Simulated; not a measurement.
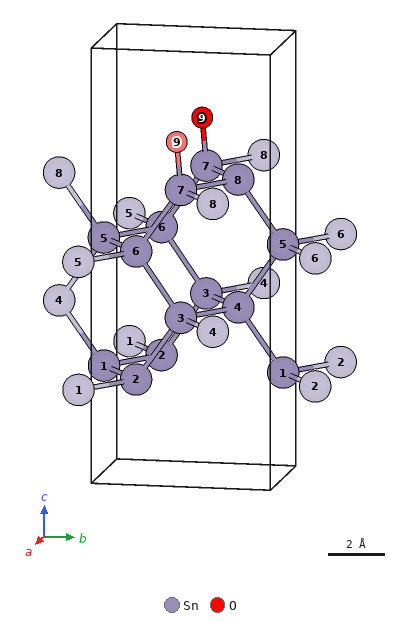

The input geometry (ball-and-stick view of the cell of the calculation, with the vacuum cut short, seen slightly off an axis; neighbours outside the cell are drawn fainter; atoms are numbered from 1 in the order of the input). An atom can appear more than once, as a periodic image.

## Geometry relaxation, with input and output: Sn₈O (part 1 of 2)

Sn₈O (slab, 9 atoms in the cell), computed with DFT PBEsol, scalar-relativistic, plane waves, PAW, no spin polarisation.

The structure derives from an entry of the Crystallography Open Database. The input holds or restrains some coordinates. It belongs to a series of runs on one base structure; here: O over the place (1/6, 0/6) of the surface cell, its height relaxed. Figures and captions count atoms from 1; the log counts them from 0 in places.

Input file
```yaml
crystal:
  lattice:
    - [4.6255804186, 0.0, 0.0]
    - [0.0, 6.5415585618, 0.0]
    - [0.0, 0.0, 25.9383706279]
  atoms:
    - { symbol: Sn, position: [0.5, 0.0, 0.3276998437] }
    - { symbol: Sn, position: [0.0, 0.25, 0.3276998437] }
    - { symbol: Sn, position: [0.0, 0.5, 0.416864666] }
    - { symbol: Sn, position: [0.5, 0.75, 0.416864666] }
    - { symbol: Sn, position: [0.5, -0.0008212281, 0.507759393] }
    - { symbol: Sn, position: [0.0, 0.2508212281, 0.507759393] }
    - { symbol: Sn, position: [0.0, 0.5006201598, 0.5966396219] }
    - { symbol: Sn, position: [0.5, 0.7493798402, 0.5966396219] }
    - { symbol: O, position: [0.1666666667, 0.5006201598, 0.6698901752] }
basis:
  ecutwfc: 420
kpoints:
  mp_grid: { grid: [6, 5, 1] }
hamiltonian:
  xc: pbesol
scf:
  occupations: { method: gaussian, width: 0.1 }
output:
  forces: true
  eigenvalues: true
  write_density: true
  write_potential: true
  elf: true
  volumetric_format: npy
relax:
  adjacent_minimum: "off"
  f_tol: 0.02
  max_steps: 25
  constraints: [{ sites: [0, 1, 2, 3, 4, 5, 6, 7] }, { site: 8, fix: xy }]
efield:
  axis: 3
  dipole_correction: true
  ramp_width: 0.04
```

Run on 2 threads of Intel Xeon @ 2.50GHz (Skylake/Cascade Lake), 192 GiB of memory available, shared host.

Run as:
```bash
dft run input.yaml --threads 2 --pin off --max-ram 5120MiB --backend cpu --events-out ev --progress --plain --runs-dir out
```

What the program printed
```
Engine: dft, x86_64-unknown-linux-gnu
Pseudopotentials: kind: paw
Pseudopotential: Sn, paw, valence charge 14, recommended cutoff 420 eV (normal), Sn.paw
Pseudopotential: O, paw, valence charge 6, recommended cutoff 420 eV (normal), O.paw
Functional definition: PBEsol
  exchange = pbesol_x
  correlation = pbesol_c
Crystal: 9 atoms, lattice volume = 784.856 Å³
Basis set: ecut = 420 eV, 15333 PW (Γ), exchange–correlation on 64×90×360 points (8 copies of the dense FFT grid, shifted against one another)
Bands: 71, of which v1, the nominal top of the filled ones, is band 59 counted from 1 (58 counted from 0)
Symmetry: 1 space group operations
Space group: P1 (ITA 1), of the structure as read, at distance tolerance 9.2e-5 Å
k-points: 16 of 30 (time reversal used)
Non-local potential: Sn, projectors of the file, l = 0: 2, l = 1: 2, l = 2: 2, l = 3: 2
Non-local potential: O, projectors of the file, l = 0: 2, l = 1: 2, l = 2: 1
PAW form: soft (Blöchl's): semilocal exchange-correlation on the pseudo side does not see the compensation charge
PAW frozen core: Sn, regenerated for the run's functional, and the local potential with it (the file was generated under x = pbe(κ = 0.804, μ = 0.2195149727645171), c = pbe(β = 0.06672455060314922))
PAW frozen core: O, regenerated for the run's functional, and the local potential with it (the file was generated under x = pbe(κ = 0.804, μ = 0.2195149727645171), c = pbe(β = 0.06672455060314922))
PAW one-centre angular grid: Sn, 590 points (default); XC on 64 Gauss nodes
PAW one-centre angular grid: O, 110 points (default); XC on 64 Gauss nodes
Initial density: superposition of atomic densities (neutral atoms: chi_scale 0, normalization atom), corrected by the library's trained network
Initial wavefunctions: pseudopotential atomic-orbital guess
Functional: x = pbesol(κ = 0.804, μ = 0.12345679012345678), c = pbesol(β = 0.046)
SCF iter   1: F=—  HF=-48153.362216 eV  |F-HF|=—  |Δ(HF+E_count)|=         —  Δρ=1.38e-2  dr2=6.68e0  ethr=1.77e-3  p=-0.454 e·Å  D=-1.05e-1 V/Å  ΔV_dip=2.72 eV  dr2_dipole=2.76e0  V_vac-E_F(+/−)=7.16/4.44 eV  ⟨swp⟩=8.8  Hψ=4866  notcnv=0  defer=7
efield: sawtooth ramp at fractional position 0.9788 (placed from the atoms, in the widest stretch of the axis that holds none; the zero of the levels goes with the place), width 0.0400; the density the first Hamiltonian is built on has a dipole p = -0.454 e·Å; the dipole correction subtracts the counter field D = -1.05e-1 V/Å, which shifts the + side's vacuum level by +2.72 eV against the − side's; the planar-averaged density in the ramp window peaks in size at 4.8e-6 e/Å³
preconditioner: auto → LDOS  [metal: Δε(μ)=0.027 eV  Ē_g=18.302 eV  σ=0.100 eV  W_gap=0.15  n_scr=118 (ndim 8)  ℏωp=14.4 eV  f_vac=0.592  D(μ)=9.80/eV (n_scr^D=40)  β→1.0]
SCF iter   2: F=—  HF=-48153.186572 eV  |F-HF|=—  |Δ(HF+E_count)|=   1.76e-1  Δρ=7.12e-3  dr2=2.70e-1  ethr=1.77e-3  p=-0.429 e·Å  D=-9.88e-2 V/Å  ΔV_dip=2.56 eV  dr2_dipole=3.03e-3  V_vac-E_F(+/−)=7.06/4.50 eV  ⟨swp⟩=2.0  Hψ=1424  notcnv=0  defer=67
SCF iter   3: F=—  HF=-48153.198891 eV  |F-HF|=—  |Δ(HF+E_count)|=   1.23e-2  Δρ=4.11e-3  dr2=3.75e-1  ethr=2.29e-4  p=-0.433 e·Å  D=-9.97e-2 V/Å  ΔV_dip=2.59 eV  dr2_dipole=1.09e-1  V_vac-E_F(+/−)=7.03/4.44 eV  ⟨swp⟩=2.0  Hψ=2030  notcnv=0  defer=67
SCF iter   4: F=—  HF=-48153.201600 eV  |F-HF|=—  |Δ(HF+E_count)|=   2.71e-3  Δρ=1.55e-3  dr2=4.18e-2  ethr=2.29e-4  p=-0.426 e·Å  D=-9.82e-2 V/Å  ΔV_dip=2.55 eV  dr2_dipole=4.52e-3  V_vac-E_F(+/−)=6.98/4.44 eV  ⟨swp⟩=1.0  Hψ=1069  notcnv=0  defer=67
SCF iter   5: F=—  HF=-48153.206913 eV  |F-HF|=—  |Δ(HF+E_count)|=   5.31e-3  Δρ=6.54e-4  dr2=7.46e-3  ethr=3.55e-5  p=-0.422 e·Å  D=-9.73e-2 V/Å  ΔV_dip=2.52 eV  dr2_dipole=1.34e-3  V_vac-E_F(+/−)=6.96/4.43 eV  ⟨swp⟩=1.1  Hψ=1071  notcnv=0  defer=67
SCF iter   6: F=—  HF=-48153.207106 eV  |F-HF|=—  |Δ(HF+E_count)|=   1.92e-4  Δρ=9.70e-5  dr2=1.31e-4  ethr=6.33e-6  p=-0.419 e·Å  D=-9.67e-2 V/Å  ΔV_dip=2.51 eV  dr2_dipole=9.45e-6  V_vac-E_F(+/−)=6.94/4.44 eV  ⟨swp⟩=2.0  Hψ=1201  notcnv=0  defer=67
SCF iter   7: F=—  HF=-48153.207294 eV  |F-HF|=—  |Δ(HF+E_count)|=   1.89e-4  Δρ=4.05e-5  dr2=2.65e-5  ethr=1.11e-7  p=-0.419 e·Å  D=-9.66e-2 V/Å  ΔV_dip=2.51 eV  dr2_dipole=3.87e-6  V_vac-E_F(+/−)=6.95/4.44 eV  ⟨swp⟩=3.6  Hψ=2324  notcnv=0  defer=67
SCF iter   8: F=-48153.207290 eV  HF=-48153.207294 eV  |F-HF|=3.91e-6  |Δ(HF+E_count)|=   5.65e-7  Δρ=1.65e-5  dr2=6.07e-6  ethr=8.47e-9  p=-0.419 e·Å  D=-9.66e-2 V/Å  ΔV_dip=2.51 eV  dr2_dipole=1.70e-6  V_vac-E_F(+/−)=6.95/4.44 eV  ⟨swp⟩=24.4  Hψ=13196  notcnv=0
SCF 1 converged in 8 iterations: F = -48153.207290 eV  dr2 = 6.07e-6
  greatest PAW one-centre occupation: 0.992 electrons in one spin orbital (limit 2), on the Sn atom at site 6 (counted from 0), in its partial waves of l = 2
relax step   1: F+E_penalty+E_count = -48153.20728984 eV  Δ(F+E_penalty+E_count) = +0.000e0 eV  max|allowed force component| = 2.593e0 eV/Å  Δτ_max = 0.0000 Å  (8 SCF iters, dr2 threshold 1.00e-5 eV, accepted)
Initial density: handed on by an earlier stage of this run
Initial wavefunctions: those handed on with the density
iter 1 solved again at ethr=5.52e-4 eV; its pass at ethr=3.10e-3 eV (dr2=6.52e-1 eV) is discarded
SCF iter   1: F=—  HF=-48153.541187 eV  |F-HF|=—  |Δ(HF+E_count)|=         —  Δρ=9.02e-3  dr2=6.54e-1  ethr=5.52e-4  p=-0.419 e·Å  D=-9.66e-2 V/Å  ΔV_dip=2.51 eV  dr2_dipole=6.00e-2  V_vac-E_F(+/−)=6.97/4.46 eV  ⟨swp⟩=1.0  Hψ=4434  notcnv=0  defer=47
efield: sawtooth ramp at fractional position 0.9788 (handed on by an earlier solve), width 0.0400; the density the first Hamiltonian is built on has a dipole p = -0.419 e·Å; the dipole correction subtracts the counter field D = -9.66e-2 V/Å, which shifts the + side's vacuum level by +2.51 eV against the − side's; the planar-averaged density in the ramp window peaks in size at 4.1e-7 e/Å³
preconditioner: auto → LDOS  [metal: Δε(μ)=0.012 eV  Ē_g=18.431 eV  σ=0.100 eV  W_gap=0.07  n_scr=118 (ndim 8)  ℏωp=14.4 eV  f_vac=0.594  D(μ)=7.00/eV (n_scr^D=24)  β→1.0]
SCF iter   2: F=—  HF=-48153.442415 eV  |F-HF|=—  |Δ(HF+E_count)|=   9.88e-2  Δρ=3.01e-3  dr2=3.76e-2  ethr=5.52e-4  p=-0.349 e·Å  D=-8.06e-2 V/Å  ΔV_dip=2.09 eV  dr2_dipole=8.95e-4  V_vac-E_F(+/−)=6.52/4.43 eV  ⟨swp⟩=2.0  Hψ=1502  notcnv=0  defer=47
SCF iter   3: F=—  HF=-48153.463132 eV  |F-HF|=—  |Δ(HF+E_count)|=   2.07e-2  Δρ=1.24e-3  dr2=1.84e-2  ethr=3.19e-5  p=-0.362 e·Å  D=-8.35e-2 V/Å  ΔV_dip=2.16 eV  dr2_dipole=1.24e-3  V_vac-E_F(+/−)=6.61/4.44 eV  ⟨swp⟩=2.0  Hψ=2215  notcnv=0  defer=55
SCF iter   4: F=—  HF=-48153.463194 eV  |F-HF|=—  |Δ(HF+E_count)|=   6.20e-5  Δρ=5.88e-4  dr2=4.12e-3  ethr=1.56e-5  p=-0.360 e·Å  D=-8.31e-2 V/Å  ΔV_dip=2.16 eV  dr2_dipole=5.77e-4  V_vac-E_F(+/−)=6.60/4.44 eV  ⟨swp⟩=1.3  Hψ=1135  notcnv=0  defer=61
SCF iter   5: F=—  HF=-48153.462947 eV  |F-HF|=—  |Δ(HF+E_count)|=   2.47e-4  Δρ=1.30e-4  dr2=2.42e-4  ethr=3.50e-6  p=-0.359 e·Å  D=-8.29e-2 V/Å  ΔV_dip=2.15 eV  dr2_dipole=6.82e-6  V_vac-E_F(+/−)=6.59/4.44 eV  ⟨swp⟩=2.0  Hψ=1365  notcnv=0  defer=62
SCF iter   6: F=-48153.463029 eV  HF=-48153.463037 eV  |F-HF|=8.22e-6  |Δ(HF+E_count)|=   9.02e-5  Δρ=3.75e-5  dr2=2.82e-5  ethr=8.47e-8  p=-0.360 e·Å  D=-8.29e-2 V/Å  ΔV_dip=2.15 eV  dr2_dipole=1.16e-6  V_vac-E_F(+/−)=6.59/4.44 eV  ⟨swp⟩=22.6  Hψ=12797  notcnv=0
SCF 2 converged in 6 iterations: F = -48153.463029 eV  dr2 = 2.82e-5
relax step   2: F+E_penalty+E_count = -48153.46302902 eV  Δ(F+E_penalty+E_count) = -2.557e-1 eV  max|allowed force component| = 6.810e-2 eV/Å  Δτ_max = 0.1760 Å  (6 SCF iters, dr2 threshold 1.00e-4 eV, accepted)
SCF iter   1: F=—  HF=-48153.463129 eV  |F-HF|=—  |Δ(HF+E_count)|=         —  Δρ=1.58e-4  dr2=2.13e-4  ethr=2.16e-6  p=-0.360 e·Å  D=-8.29e-2 V/Å  ΔV_dip=2.15 eV  dr2_dipole=2.60e-5  V_vac-E_F(+/−)=6.59/4.44 eV  ⟨swp⟩=2.0  Hψ=1738  notcnv=0
efield: sawtooth ramp at fractional position 0.9788 (handed on by an earlier solve), width 0.0400; the density the first Hamiltonian is built on has a dipole p = -0.360 e·Å; the dipole correction subtracts the counter field D = -8.29e-2 V/Å, which shifts the + side's vacuum level by +2.15 eV against the − side's; the planar-averaged density in the ramp window peaks in size at 4.5e-7 e/Å³
preconditioner: auto → LDOS  [metal: Δε(μ)=0.007 eV  Ē_g=18.409 eV  σ=0.100 eV  W_gap=0.04  n_scr=118 (ndim 8)  ℏωp=14.4 eV  f_vac=0.594  D(μ)=7.66/eV (n_scr^D=24)  β→1.0]
SCF iter   2: F=—  HF=-48153.463071 eV  |F-HF|=—  |Δ(HF+E_count)|=   5.83e-5  Δρ=4.89e-5  dr2=1.11e-5  ethr=1.81e-7  p=-0.361 e·Å  D=-8.32e-2 V/Å  ΔV_dip=2.16 eV  dr2_dipole=1.24e-6  V_vac-E_F(+/−)=6.60/4.44 eV  ⟨swp⟩=2.0  Hψ=1615  notcnv=0
SCF iter   3: F=—  HF=-48153.463159 eV  |F-HF|=—  |Δ(HF+E_count)|=   8.81e-5  Δρ=2.02e-5  dr2=4.20e-6  ethr=9.45e-9  p=-0.361 e·Å  D=-8.33e-2 V/Å  ΔV_dip=2.16 eV  dr2_dipole=1.14e-7  V_vac-E_F(+/−)=6.60/4.44 eV  ⟨swp⟩=2.1  Hψ=2022  notcnv=0
SCF iter   4: F=—  HF=-48153.463159 eV  |F-HF|=—  |Δ(HF+E_count)|=   1.25e-7  Δρ=5.64e-6  dr2=7.25e-7  ethr=3.56e-9  p=-0.361 e·Å  D=-8.33e-2 V/Å  ΔV_dip=2.16 eV  dr2_dipole=2.48e-7  V_vac-E_F(+/−)=6.60/4.44 eV  ⟨swp⟩=2.0  Hψ=2013  notcnv=0
SCF iter   5: F=-48153.463160 eV  HF=-48153.463160 eV  |F-HF|=3.29e-7  |Δ(HF+E_count)|=   1.04e-6  Δρ=1.80e-6  dr2=2.90e-8  ethr=8.47e-11  p=-0.361 e·Å  D=-8.33e-2 V/Å  ΔV_dip=2.16 eV  dr2_dipole=1.54e-9  V_vac-E_F(+/−)=6.60/4.44 eV  ⟨swp⟩=14.4  Hψ=9984  notcnv=0
SCF 3 converged in 5 iterations: F = -48153.463160 eV  dr2 = 2.90e-8
relax step   3: F+E_penalty+E_count = -48153.46316030 eV  Δ(F+E_penalty+E_count) = -1.313e-4 eV  max|allowed force component| = 7.184e-3 eV/Å  Δτ_max = 0.0035 Å  (5 SCF iters, accepted)
```

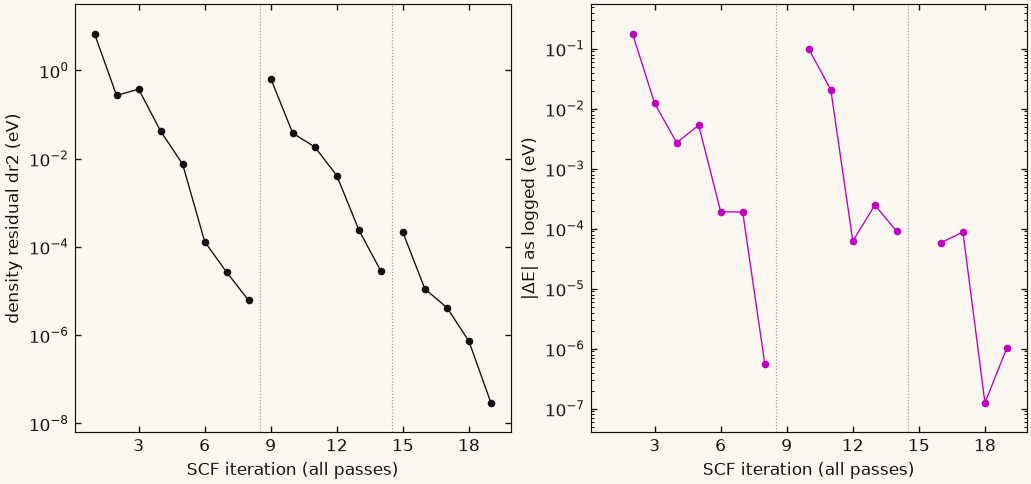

Convergence of the self-consistent field: density residual dr2 and size of the energy change against the SCF iteration. The dotted lines part the SCF passes of the relaxation: geometry steps, rejected trials and re-solves on a re-selected basis. The passes take 8, 6 and 5 iterations.

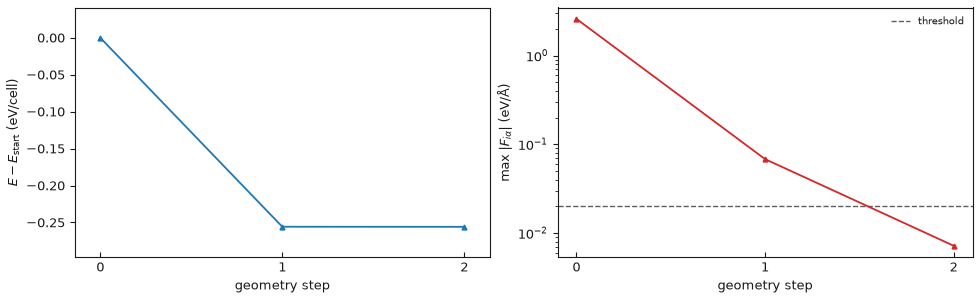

Progress of the restrained relaxation, step by step (the first geometry is step 0 here and step 1 in the log).

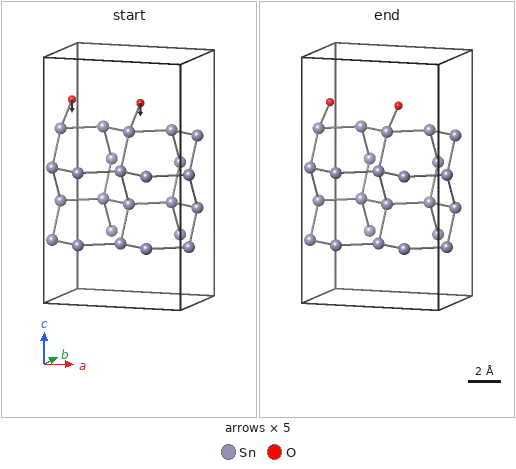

Before (left) and after (right) the restrained relaxation, at one scale (ball-and-stick view of the 2 × 1 repeat of the cell, with the vacuum cut short, seen slightly off an axis). The black arrows give the displacements, magnified 5 times. The largest move is that of O9, 0.17 Å. Sn stays in place. The cell doesn't change. Among the contacts that change: Sn7–O9 2.050 → 1.892 Å. After 2 geometry steps the energy has fallen by 0.256 eV per cell of the calculation. The largest force component left free by the constraints goes from 2.6 to 0.0072 eV/Å. (Atoms are counted from 1 in the order of the input.)
